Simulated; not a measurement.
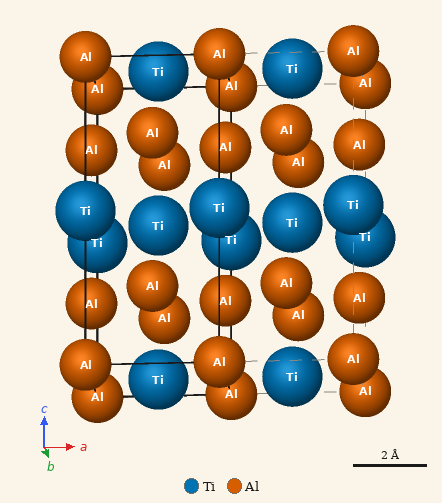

An orthographic spheres-only view of the structure, from a general direction. Solid lines give the conventional unit cell, repeated here 2×1×1 times.

Ti3Al5, space group P4/mmm (No. 123), a = 3.70 Å, b = 3.70 Å, c = 8.74 Å, α = 90.00°, β = 90.00°, γ = 90.00°.

Level of theory and settings: unnamed code, DFT r2SCAN, scalar-relativistic, plane waves, PAW, a cutoff energy of 500 eV, k-point mesh 10×10×6, Gaussian smearing of 0.15 eV, no spin polarisation.

> What is the band gap, if any?

No gap: in this calculation bands cross the Fermi level.

> What is the pressure at this volume?

The computed pressure is 7.7 GPa (compressed: it would expand). The stress isn't hydrostatic: its largest component is 14.1 GPa in size.

Origin of the cell: a structure listed in the Materials Project. The cell was then strained or its atoms displaced on purpose. It was run through an electronic-structure code as a DFT input.

At this level of theory the run's own cell isn't at rest (compressed, at 8 GPa), so its distances can differ from those at equilibrium, the more so the softer the solid.

The r2SCAN single point behind this (8 atoms in its input) took 10 s of wall time on 2 threads of Intel Xeon 6975P-C (Granite Rapids), with a peak memory of 0.82 GiB. Command: `dft run input.yaml --threads 2 --pin off --max-ram 5120MiB --backend cpu --events-out ev --progress --plain --runs-dir out`. The host was shared, so the time is rough. The program was a development build.
